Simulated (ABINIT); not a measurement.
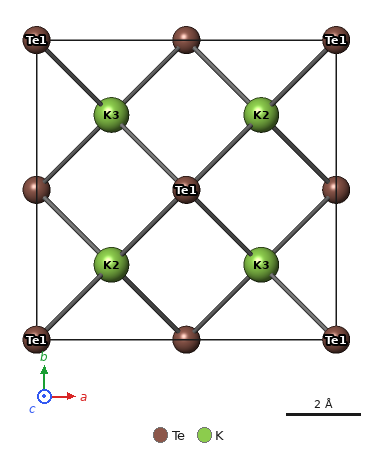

Solid K$_{2}$Te (set up in Fm-3m), before the relaxation. A ball-and-stick model of the conventional cell (4 times the calculation's cell), seen along the c axis. Lengths and directions refer to the drawn axes.

The run lets cell and atoms move.

All numbers below come from ABINIT 10.8.3, Kohn-Sham DFT of a periodic cell, PBE, JTH PAW PBE v2.0.

The input:
```
# Pseudopotentials
pp_dirpath "./"
pseudos "Te.GGA_PBE-JTH.xml, K.GGA_PBE-JTH.xml"

# Structure
acell 5.7643344802 5.7643344802 5.7643344802 Angstrom
rprim
     0.0000000000     0.7071067812     0.7071067812
     0.7071067812     0.0000000000     0.7071067812
     0.7071067812     0.7071067812     0.0000000000
ntypat 2
znucl 52 19
natom 3
typat 1 2 2
chkprim 0
chksymtnons 0
tolsym 1.0e-6
xred
            0.0            0.0            0.0
            3/4            3/4            3/4
            1/4            1/4            1/4

# Plane-wave basis
ecut 435.382180 eV
pawecutdg 32.0
ecutsm 0.5

# k points
kptopt 1
ngkpt 4 4 4
nshiftk 1
shiftk 0.0 0.0 0.0

# Exchange and correlation
ixc 11

# Bands and occupations
nband 16
occopt 3
tsmear 0.05 eV

# SCF cycle
nstep 80
tolvrs 1.0e-10

# Output
iomode 3
prteig 0
prtebands 0
prtwf 0
prtden 0

# Relaxation
ionmov 2
optcell 2
ntime 50
tolmxf 2.0e-5
dilatmx 1.08
```

Launched with:
```bash
abinit run.abi > log 2>&1
```

### Predict the outcome.

After 3 geometry steps the energy has fallen by 2.0 meV per atom. All forces vanish by symmetry, so only the cell relaxes. The pressure goes from 0.45 to 0.00 GPa. The atoms keep their places relative to the cell (all moves are under 0.005 Å). Cell: a = b = c 8.152 → 8.240 Å (+1.1 %). Volume +3.3 %. Among the contacts that change: Te1–K2 3.530 → 3.568 Å. The space group stays Fm-3m (No. 225).

History of the run:

```tsv
step	E − E(0), meV/atom	pressure, GPa	volume, Å³/atom
0	0.00	0.45	45.145
1	-0.17	0.43	45.207
2	-2.00	0.02	46.568
3	-2.00	0.00	46.626
```

The end point in the same view:

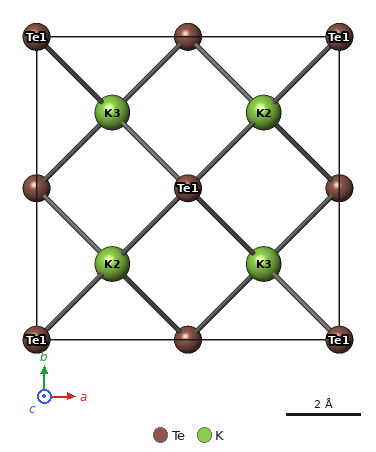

Time and hardware: the PBE cell relaxation behind this (3 atoms in its input) took 1.7 min of wall time on one thread of Intel Xeon Platinum 8259CL (Skylake/Cascade Lake). The host was shared with other jobs.
